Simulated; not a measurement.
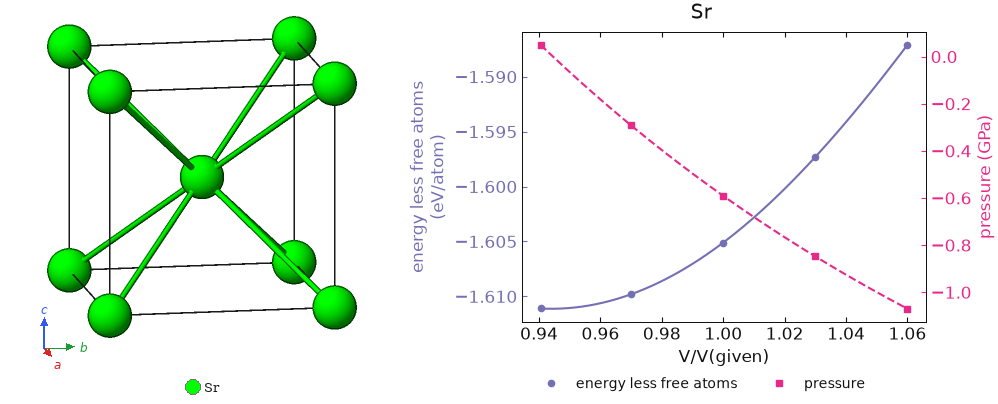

The picture above shows the energy less free atoms and pressure against V/V(given) for Sr, space group Im-3m (No. 229). The conventional cell is drawn beside the plot.

Structure:
```
CELL_PARAMETERS angstrom
-2.42500 2.42500 2.42500
2.42500 -2.42500 2.42500
2.42500 2.42500 -2.42500
ATOMIC_POSITIONS crystal
Sr 0.00000 0.00000 0.00000
```

Computed with an electronic-structure code: periodic Kohn-Sham DFT of a crystal at fixed atoms, scaled to the stated factor times the given cell; pressure positive in compression, energy less spherical unpolarised free atoms. Level: PBE.

```json
{"setting": "method", "value": "all-electron LAPW"}
{"setting": "relativity", "value": "scalar"}
{"setting": "k mesh", "value": "12×12×12"}
{"setting": "occupations", "value": "Fermi–Dirac"}
{"setting": "smearing width", "value": "0.05 eV"}
{"setting": "basis error target", "value": "0.25 (meV/atom)"}
{"setting": "nucleus", "value": "Gaussian"}
```

V(given) is 57.04 Å³/atom.

### How does the energy less free atoms vary with V/V(given)?

It rises from −1.6111 eV/atom at V/V(given) 0.941 to −1.5871 eV/atom at 1.060.

### What does the pressure do across the range?

It falls from 0.050 GPa at V/V(given) 0.941 to −1.070 GPa at 1.060.

### What does the calculation give for the volume at zero pressure from a fit of the pressures?

53.9 Å³/atom.

Timing: 5 timed runs behind this needed 4.4 to 6.8 s of wall time each (median 4.5 s), on one thread of AMD EPYC 7R43 (Zen 3). Launch command: `dft run input.yaml --threads 1 --pin off --max-ram 2048MiB --backend cpu --events-out ev --progress --plain --runs-dir out`. The hosts were shared, so the times are rough. The program was a development build.
